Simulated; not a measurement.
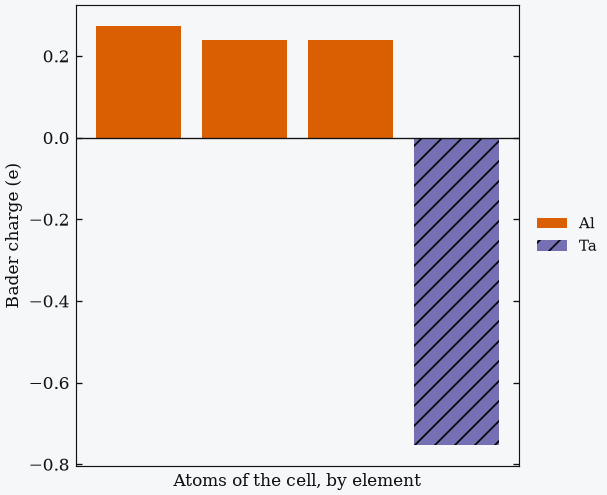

Bader charges of the atoms (positive: electrons lost).

Input of the run:

```
crystal:
  lattice:
    - [0.0, 3.903874, 0.0]
    - [3.903874, 0.0, 0.0]
    - [1.951937, 1.951937, -4.339772]
  atoms:
    - { symbol: Ta, position: [0.5, 0.5, 0.0] }
    - { symbol: Al, position: [0.0, 0.0, 0.0] }
    - { symbol: Al, position: [0.75, 0.25, 0.5] }
    - { symbol: Al, position: [0.25, 0.75, 0.5] }
  symmetry: { tolerance: 0.0003 }
kpoints:
  mp_grid: { grid: [7, 7, 7], shift: [0, 0, 0] }
  band_path:
    path:
      - [0.0, 0.0, 0.0]
      - [0.5, 0.5, 0.5]
      - [0.5, 0.5, 0.25]
      - [0.0, 0.5, 0.0]
      - [0.0, 0.0, 0.0]
      - [0.0, 0.0, -0.5]
      - [0.0, 0.39884956, -0.30057522]
      - [0.0, 0.60115044, 0.30057522]
      - [0.0, 0.0, 0.0]
      - [0.5, 0.5, 0.5]
      - [0.39884956, 0.60115044, 0.5]
    npoints: 6
magnetization:
  spin_polarized: false
scf:
  occupations: { method: fermi_dirac, width: 0.0108 }
  lower_state_search: "off"
  max_iter: 200
hamiltonian:
  pseudopotentials: { kind: paw }
  xc: pbe
basis:
  ecutwfc: 420
  fft_grid_basis: typed
output:
  forces: true
  stress: true
  eigenvalues: true
  bader: true
  populations: true
  elf: true
  write_potential: true
  volumetric_format: npy
  dos:
    e_range: [-12, 8]
    de: 0.05
    projected: { site_lists: { Al: [Al], Ta: [Ta] } }
  write_density: true
checkpoint:
  read: saved_state
```

Command:
```bash
dft run input.yaml --threads 1 --pin off --max-ram 2560MiB --backend cpu --events-out ev --progress --plain --runs-dir out
```

Which way does charge flow, and how much?

Answer. The Bader charges are Al +0.25 e and Ta −0.75 e. Electrons move from Al to Ta, 0.8 e a cell.

Spin-orbit coupling is left out, which matters for Ta.

The calculation behind this (4 atoms in its input) took 59 s of wall time on one thread (processor not recorded). The program was a development build.
